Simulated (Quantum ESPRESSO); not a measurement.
## Band-structure run of GaAgS2 (part 1 of 2)

- system: GaAgS2 (I-42d, 8 atoms in the cell)
- method: Kohn-Sham DFT of a periodic cell, PBE, spin-orbit coupling, PseudoDojo 0.4 FR PBE standard (Quantum ESPRESSO 7.5)

The structure derives from an entry of the Crystallography Open Database. The run did not end well.

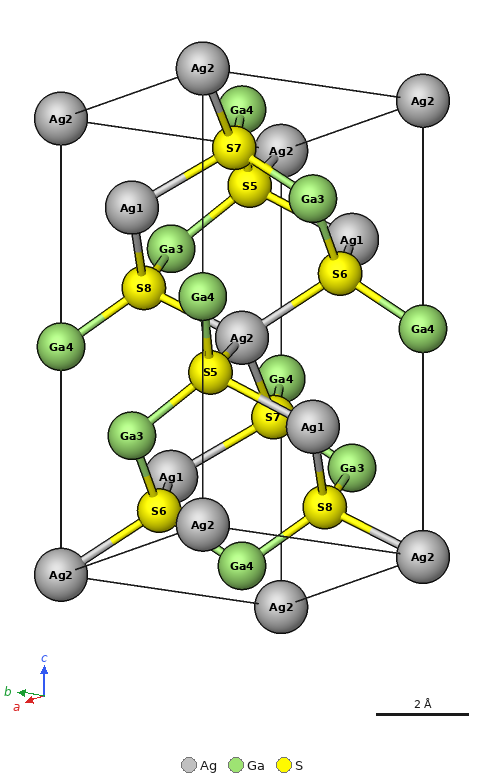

The structure (ball-and-stick view of the cell 2 times as large as that of the calculation, set on its symmetry axes, seen at an oblique angle; atoms are numbered from 1 in the order of the input). Near neighbours in the crystal (not all of them lie inside the picture): Ag has 4 S at 2.60 Å; Ga has 4 S at 2.24 Å; S has 2 Ag at 2.60 Å and 2 Ga at 2.24 Å.

The input
```
&CONTROL
  calculation = 'scf'
  prefix = 'pwscf'
  outdir = './tmp'
  pseudo_dir = './pseudo'
  tprnfor = .true.
  tstress = .true.
  disk_io = 'low'
/
&SYSTEM
  ibrav = 0
  nat = 8
  ntyp = 3
  ecutwfc = 82
  nbnd = 114
  occupations = 'smearing'
  smearing = 'fd'
  degauss = 0.00367493
  noncolin = .true.
  lspinorb = .true.
/
&ELECTRONS
  conv_thr = 1.6d-09
  electron_maxstep = 120
  mixing_beta = 0.5
/
ATOMIC_SPECIES
Ag   107.8682 Ag.upf
Ga    69.7230 Ga.upf
S     32.0600 S.upf
CELL_PARAMETERS bohr
  -5.4367420605    5.4367420605    9.7273652265
   5.4367420605   -5.4367420605    9.7273652265
   5.4367420605    5.4367420605   -9.7273652265
ATOMIC_POSITIONS bohr
Ag     0.0000000000    5.4367420605    4.8636826133
Ag     0.0000000000    0.0000000000    0.0000000000
Ga     5.4367420605    0.0000000000    4.8636826133
Ga     0.0000000000    0.0000000000    9.7273652265
S      2.7183710303   -2.1312028877    7.2955239199
S      2.1312028877    2.7183710303   12.1592065331
S      2.7183710303    7.5679449483   -2.4318413066
S      3.3055391728    2.7183710303    2.4318413066
K_POINTS automatic
3 3 3 0 0 0
```

File bands.in
```
&CONTROL
  calculation = 'bands'
  prefix = 'pwscf'
  outdir = './tmp'
  pseudo_dir = './pseudo'
  disk_io = 'low'
  verbosity = 'high'
/
&SYSTEM
  ibrav = 0
  nat = 8
  ntyp = 3
  ecutwfc = 82
  nbnd = 114
  occupations = 'smearing'
  smearing = 'fd'
  degauss = 0.00367493
  noncolin = .true.
  lspinorb = .true.
/
&ELECTRONS
  conv_thr = 1d-08
  electron_maxstep = 120
  mixing_beta = 0.5
  diago_full_acc = .true.
/
ATOMIC_SPECIES
Ag   107.8682 Ag.upf
Ga    69.7230 Ga.upf
S     32.0600 S.upf
CELL_PARAMETERS bohr
  -5.4367420605    5.4367420605    9.7273652265
   5.4367420605   -5.4367420605    9.7273652265
   5.4367420605    5.4367420605   -9.7273652265
ATOMIC_POSITIONS bohr
Ag     0.0000000000    5.4367420605    4.8636826133
Ag     0.0000000000    0.0000000000    0.0000000000
Ga     5.4367420605    0.0000000000    4.8636826133
Ga     0.0000000000    0.0000000000    9.7273652265
S      2.7183710303   -2.1312028877    7.2955239199
S      2.1312028877    2.7183710303   12.1592065331
S      2.7183710303    7.5679449483   -2.4318413066
S      3.3055391728    2.7183710303    2.4318413066
K_POINTS crystal
60
 0.0000000000  0.0000000000  0.0000000000 1
 0.0000000000  0.0000000000  0.0625000000 1
 0.0000000000  0.0000000000  0.1250000000 1
 0.0000000000  0.0000000000  0.1875000000 1
 0.0000000000  0.0000000000  0.2500000000 1
 0.0000000000  0.0000000000  0.3125000000 1
 0.0000000000  0.0000000000  0.3750000000 1
 0.0000000000  0.0000000000  0.4375000000 1
 0.0000000000  0.0000000000  0.5000000000 1
-0.0780956820  0.0780956820  0.5000000000 1
-0.1561913640  0.1561913640  0.5000000000 1
-0.2134928033  0.2134928033  0.4426985607 1
-0.2707942427  0.2707942427  0.3853971213 1
-0.3280956820  0.3280956820  0.3280956820 1
-0.2870837217  0.2870837217  0.2870837217 1
-0.2460717615  0.2460717615  0.2460717615 1
-0.2050598012  0.2050598012  0.2050598012 1
-0.1640478410  0.1640478410  0.1640478410 1
-0.1230358807  0.1230358807  0.1230358807 1
-0.0820239205  0.0820239205  0.0820239205 1
-0.0410119602  0.0410119602  0.0410119602 1
 0.0000000000  0.0000000000  0.0000000000 1
 0.0714285714  0.0714285714 -0.0714285714 1
 0.1428571429  0.1428571429 -0.1428571429 1
 0.2142857143  0.2142857143 -0.2142857143 1
 0.2857142857  0.2857142857 -0.2857142857 1
 0.3571428571  0.3571428571 -0.3571428571 1
 0.4285714286  0.4285714286 -0.4285714286 1
 0.5000000000  0.5000000000 -0.5000000000 1
 0.4570239205  0.5429760795 -0.4570239205 1
 0.4140478410  0.5859521590 -0.4140478410 1
 0.3710717615  0.6289282385 -0.3710717615 1
 0.3280956820  0.6719043180 -0.3280956820 1
 0.2460717615  0.6289282385 -0.2460717615 1
 0.1640478410  0.5859521590 -0.1640478410 1
 0.0820239205  0.5429760795 -0.0820239205 1
 0.0000000000  0.5000000000  0.0000000000 1
 0.0416666667  0.4583333333  0.0416666667 1
 0.0833333333  0.4166666667  0.0833333333 1
 0.1250000000  0.3750000000  0.1250000000 1
 0.1666666667  0.3333333333  0.1666666667 1
 0.2083333333  0.2916666667  0.2083333333 1
 0.2500000000  0.2500000000  0.2500000000 1
 0.3000000000  0.3000000000  0.1687617272 1
 0.3500000000  0.3500000000  0.0875234544 1
 0.4000000000  0.4000000000  0.0062851816 1
 0.4500000000  0.4500000000 -0.0749530912 1
 0.5000000000  0.5000000000 -0.1561913640 1
 0.5000000000  0.5000000000 -0.2053068834 1
 0.5000000000  0.5000000000 -0.2544224029 1
 0.5000000000  0.5000000000 -0.3035379223 1
 0.5000000000  0.5000000000 -0.3526534417 1
 0.5000000000  0.5000000000 -0.4017689611 1
 0.5000000000  0.5000000000 -0.4508844806 1
 0.5000000000  0.5000000000 -0.5000000000 1
 0.0000000000  0.0000000000  0.5000000000 1
 0.0625000000  0.0625000000  0.4375000000 1
 0.1250000000  0.1250000000  0.3750000000 1
 0.1875000000  0.1875000000  0.3125000000 1
 0.2500000000  0.2500000000  0.2500000000 1
```

Launched with:
```bash
OMP_NUM_THREADS=1 pw.x -in pw.in > pw.out
OMP_NUM_THREADS=1 pw.x -in bands.in > bands.out
```

Log
```
This program is part of the open-source Quantum ESPRESSO suite
     for quantum simulation of materials; please cite
         "P. Giannozzi et al., J. Phys.:Condens. Matter 21 395502 (2009);
         "P. Giannozzi et al., J. Phys.:Condens. Matter 29 465901 (2017);
         "P. Giannozzi et al., J. Chem. Phys. 152 154105 (2020);
          URL
     in publications or presentations arising from this work. More details at

     Message from routine setup:
     using ibrav=0 with symmetry is DISCOURAGED, use correct ibrav instead

     G-vector sticks info
     --------------------
     sticks:   dense  smooth     PW     G-vecs:    dense   smooth      PW
     Sum        3901    3901   1071               115373   115373   16633

     Using Slab Decomposition

     bravais-lattice index     =            0
     lattice parameter (alat)  =      12.3991  a.u.
     unit-cell volume          =    1150.0922 (a.u.)^3
     number of atoms/cell      =            8
     number of atomic types    =            3
     number of electrons       =        88.00
     number of Kohn-Sham states=          114
     kinetic-energy cutoff     =      82.0000  Ry
     charge density cutoff     =     328.0000  Ry
     scf convergence threshold =      1.6E-09
     mixing beta               =       0.5000
     number of iterations used =            8  plain     mixing
     Exchange-correlation= PBE
                           (   1   4   3   4   0   0   0)
     Non magnetic calculation with spin-orbit

     celldm(1)=  12.399111  celldm(2)=   0.000000  celldm(3)=   0.000000
     celldm(4)=   0.000000  celldm(5)=   0.000000  celldm(6)=   0.000000

     crystal axes: (cart. coord. in units of alat)
               a(1) = (  -0.438478   0.438478   0.784521 )
               a(2) = (   0.438478  -0.438478   0.784521 )
               a(3) = (   0.438478   0.438478  -0.784521 )

     reciprocal axes: (cart. coord. in units 2 pi/alat)
               b(1) = (  0.000000  1.140307  0.637331 )
               b(2) = (  1.140307  0.000000  0.637331 )
               b(3) = (  1.140307  1.140307  0.000000 )

     PseudoPot. # 1 for Ag read from file:
     Ag.upf
     Pseudo is Norm-conserving + core correction, Zval = 19.0
     Generated using ONCVPSP code by D. R. Hamann
     Using radial grid of 1538 points, 10 beta functions with:
                l(1) =   0
                l(2) =   0
                l(3) =   1
                l(4) =   1
                l(5) =   1
                l(6) =   1
                l(7) =   2
                l(8) =   2
                l(9) =   2
               l(10) =   2

     PseudoPot. # 2 for Ga read from file:
     Ga.upf
     Pseudo is Norm-conserving + core correction, Zval = 13.0
     Generated using ONCVPSP code by D. R. Hamann
     Using radial grid of 1926 points, 10 beta functions with:
                l(1) =   0
                l(2) =   0
                l(3) =   1
                l(4) =   1
                l(5) =   1
                l(6) =   1
                l(7) =   2
                l(8) =   2
                l(9) =   2
               l(10) =   2

     PseudoPot. # 3 for S  read from file:
     S.upf
     Pseudo is Norm-conserving + core correction, Zval =  6.0
     Generated using ONCVPSP code by D. R. Hamann
     Using radial grid of 1146 points, 10 beta functions with:
                l(1) =   0
                l(2) =   0
                l(3) =   1
                l(4) =   1
                l(5) =   1
                l(6) =   1
                l(7) =   2
                l(8) =   2
                l(9) =   2
               l(10) =   2

     atomic species   valence    mass     pseudopotential
     Ag               19.00   107.86820     Ag( 1.00)
     Ga               13.00    69.72300     Ga( 1.00)
     S                 6.00    32.06000     S ( 1.00)

      8 Sym. Ops. (no inversion) found ( 4 have fractional translation)

   Cartesian axes

     site n.     atom                  positions (alat units)
         1        Ag     tau(   1) = (   0.0000000   0.4384784   0.3922606  )
         2        Ag     tau(   2) = (   0.0000000   0.0000000   0.0000000  )
         3        Ga     tau(   3) = (   0.4384784   0.0000000   0.3922606  )
         4        Ga     tau(   4) = (   0.0000000   0.0000000   0.7845212  )
         5        S      tau(   5) = (   0.2192392  -0.1718835   0.5883909  )
         6        S      tau(   6) = (   0.1718835   0.2192392   0.9806514  )
         7        S      tau(   7) = (   0.2192392   0.6103619  -0.1961303  )
         8        S      tau(   8) = (   0.2665948   0.2192392   0.1961303  )

     number of k points=     6  Fermi-Dirac smearing, width (Ry)=  0.0037
                       cart. coord. in units 2pi/alat
        k(    1) = (   0.0000000   0.0000000   0.0000000), wk =   0.0370370
        k(    2) = (   0.3801024   0.3801024   0.0000000), wk =   0.1481481
        k(    3) = (   0.3801024   0.0000000   0.2124438), wk =   0.2962963
        k(    4) = (   0.7602047   0.3801024   0.2124438), wk =   0.2962963
        k(    5) = (  -0.0000000  -0.0000000   0.4248876), wk =   0.0740741
        k(    6) = (  -0.0000000   0.7602047  -0.0000000), wk =   0.1481481

     Dense  grid:   115373 G-vectors     FFT dimensions: (  72,  72,  72)

     Initial potential from superposition of free atoms

     starting charge      87.9936, renormalised to      88.0000
     Starting wfcs are  108 randomized atomic wfcs +    6 random wfcs

     Self-consistent Calculation

     iteration #  1     ecut=    82.00 Ry     beta= 0.50
     Davidson diagonalization with overlap
     ethr =  1.00E-02,  avg # of iterations =  4.8

     Threshold (ethr) on eigenvalues was too large:
     Diagonalizing with lowered threshold

     Davidson diagonalization with overlap
     ethr =  4.14E-04,  avg # of iterations =  2.0

     total energy              =   -1014.32820983 Ry
     estimated scf accuracy    <       0.36306322 Ry

     iteration #  2     ecut=    82.00 Ry     beta= 0.50
     Davidson diagonalization with overlap
     ethr =  4.13E-04,  avg # of iterations =  2.2

     total energy              =   -1014.41707309 Ry
     estimated scf accuracy    <       0.06833750 Ry

     iteration #  3     ecut=    82.00 Ry     beta= 0.50
     Davidson diagonalization with overlap
     ethr =  7.77E-05,  avg # of iterations =  9.2

     total energy              =   -1014.43075704 Ry
     estimated scf accuracy    <       0.00708975 Ry

     iteration #  4     ecut=    82.00 Ry     beta= 0.50
     Davidson diagonalization with overlap
     ethr =  8.06E-06,  avg # of iterations = 10.2

     total energy              =   -1014.43150619 Ry
     estimated scf accuracy    <       0.00121670 Ry

     iteration #  5     ecut=    82.00 Ry     beta= 0.50
     Davidson diagonalization with overlap
     ethr =  1.38E-06,  avg # of iterations =  3.2

     total energy              =   -1014.43156809 Ry
     estimated scf accuracy    <       0.00001155 Ry

     iteration #  6     ecut=    82.00 Ry     beta= 0.50
     Davidson diagonalization with overlap
     ethr =  1.31E-08,  avg # of iterations =  3.5
```

Timing: the PBE band structure with spin-orbit coupling behind this (8 atoms in its input) was stopped at its time limit after 52 min of wall time on one thread of Arm Neoverse V1. The host was shared with other jobs.
